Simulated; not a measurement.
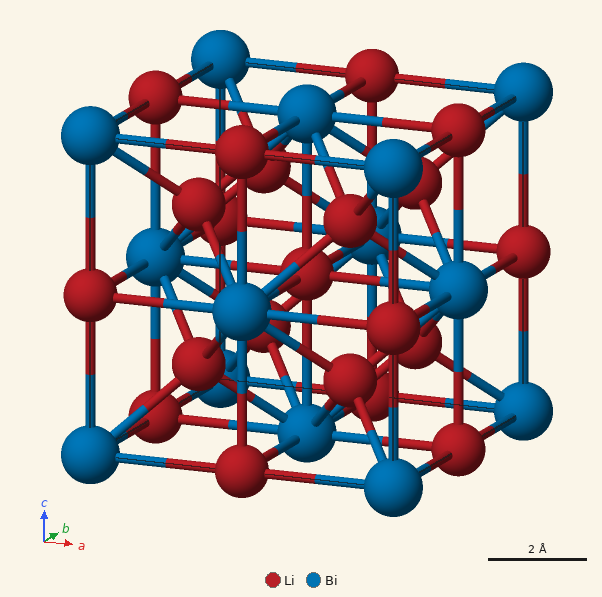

Structure drawing (ball-and-stick), viewed slightly off an axis. Thin lines show the conventional unit cell, with boundary atoms drawn in all their periodic places.

Bond cut-offs: Bi–Li up to 3.59 Å (cut-off distances).

The composition is Li$_{3}$Bi.

What is the name of this structure type?

D0₃ (BiF₃ or Fe₃Al type).

Is the bonded network molecular, chain-like, layered or three-dimensional?

The bonds build a three-dimensional framework.

The structure was taken from a structure listed in the Materials Project, with elements exchanged, so it need not be a known form of the compound. The cell was then strained or its atoms displaced on purpose. A calculation with the program used it as input.

Cost: the PBE single point behind this (4 atoms in its input) needed 5.5 s (wall time) on one thread (processor not recorded). The program was a development build.
